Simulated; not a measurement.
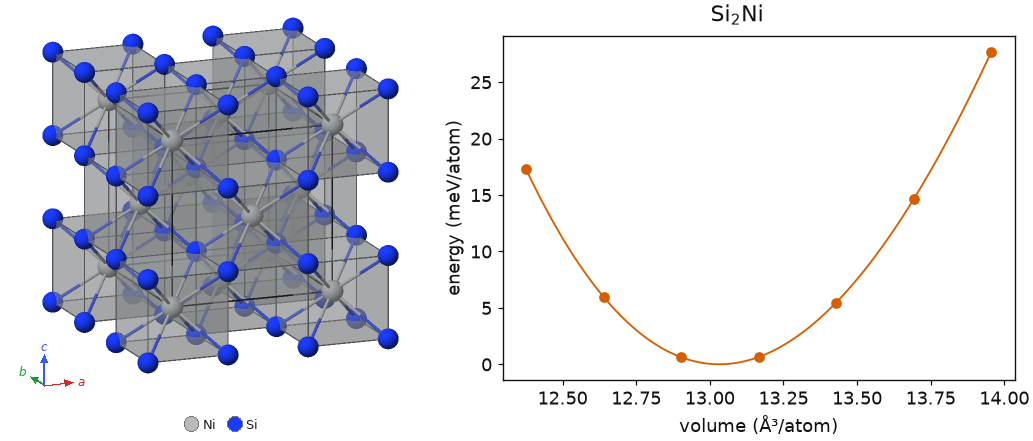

The plot gives the computed energy against volume for Si₂Ni, space group Fm-3m (No. 225). The conventional cell is drawn beside the plot.

Starting cell:
```xyz
3
Lattice="0.0000 2.7030 2.7030 2.7030 0.0000 2.7030 2.7030 2.7030 0.0000" Properties=species:S:1:pos:R:3 pbc="T T T"
Ni    0.0000    0.0000    0.0000
Si    4.0545    4.0545    4.0545
Si    1.3515    1.3515    1.3515
```

How it was computed, with an electronic-structure code: plane-wave DFT, collinear spins; energies at scaled volumes of the given cell, shape and fractions fixed, counted from the fit's minimum, third-order Birch-Murnaghan fit. Level: r2SCAN, collinear spin.

- k mesh: 9×9×9
- occupations: Fermi–Dirac
- smearing width: 0.05 eV
- potentials: built-in PAW
- wave cutoff: 500 eV
- density cutoff: 2000 eV

This calculation gives: equilibrium volume 13.03 Å³/atom and bulk modulus 153 GPa.

Now the level changes from r2SCAN to PBE. The second calculation uses wave cutoff 420.0 eV. What happens?

The equilibrium volume rises from 13.03 to 13.50 Å³/atom (+3.6 %) and the bulk modulus falls from 153 to 144 GPa (−5.9 %).

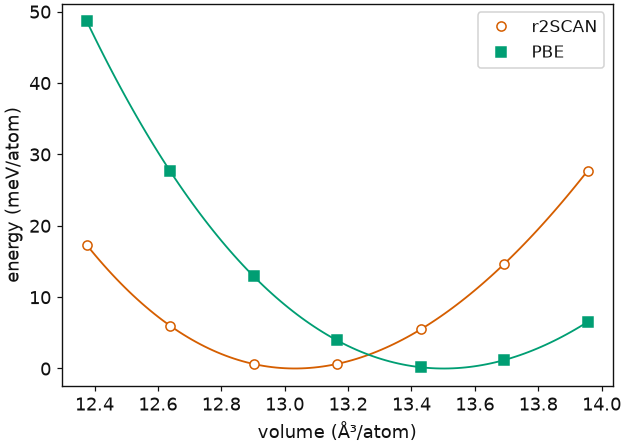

The two results together.

For r2SCAN, limits of the calculation: state may lie high.

V0 and the bulk modulus come from third-order Birch–Murnaghan fits.

Wall times with 3 atoms in the input: PBE single point (7 runs), 2.4 to 3 s each; r2SCAN single point (7 runs), 7.2 to 8.2 s each; PBE equation of state, 19 s; r2SCAN equation of state, 54 s. They ran on 2 threads of Arm Neoverse V1. This isn't a like-for-like benchmark. The hosts were shared, so the times are rough. The program was a development build.
